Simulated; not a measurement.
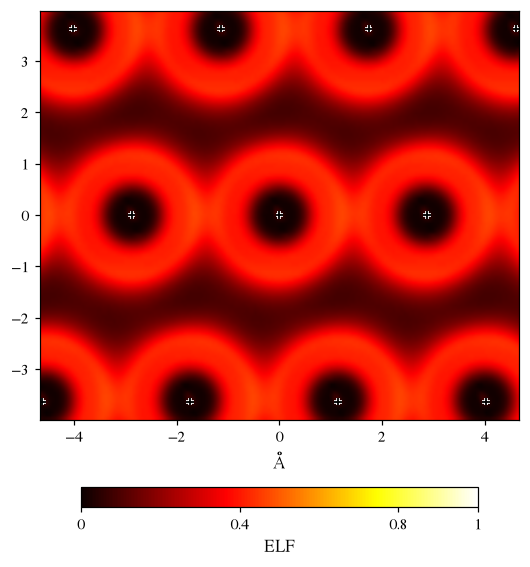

The ELF on a plane through atoms (crosses mark nuclei in the plane).

All numbers below come from an electronic-structure code, DFT PBEsol, scalar-relativistic, plane waves, PAW.

Candidates:
A. Ge, a = 5.75 Å, b = 4.99 Å, c = 2.88 Å, α = 90.00°, β = 113.40°, γ = 90.00°. Space group C2/m; a structure from a database of computed crystals, not necessarily the ambient phase; changed on purpose from its base cell (strain +0.1125 x Voigt [0, 0, 0, 1, 0, 0], atoms carried along).
B. TiCl$_{2}$, a = 5.82 Å, b = 5.82 Å, c = 5.82 Å, α = 90.00°, β = 90.00°, γ = 90.00°. Space group Fm-3m; started from the fluorite prototype, which need not be the ambient phase; computed pressure about 14 GPa in this cell; spin-polarised.

**Which candidate gave the map?**

Candidate A: Ge on the (110) plane of the conventional cell, which holds Ge. Ge–Ge (2.88 Å): the ELF is about 0.45 at the midpoint.

Run times: of two timed runs behind this (PBEsol single point; inputs of 2 to 3 atoms), the shorter needed 9.3 s of wall time and the longer 1.9 min, on one thread of Intel Xeon Platinum 8259CL (Skylake/Cascade Lake). The hosts were shared with other jobs. The program was a development build.
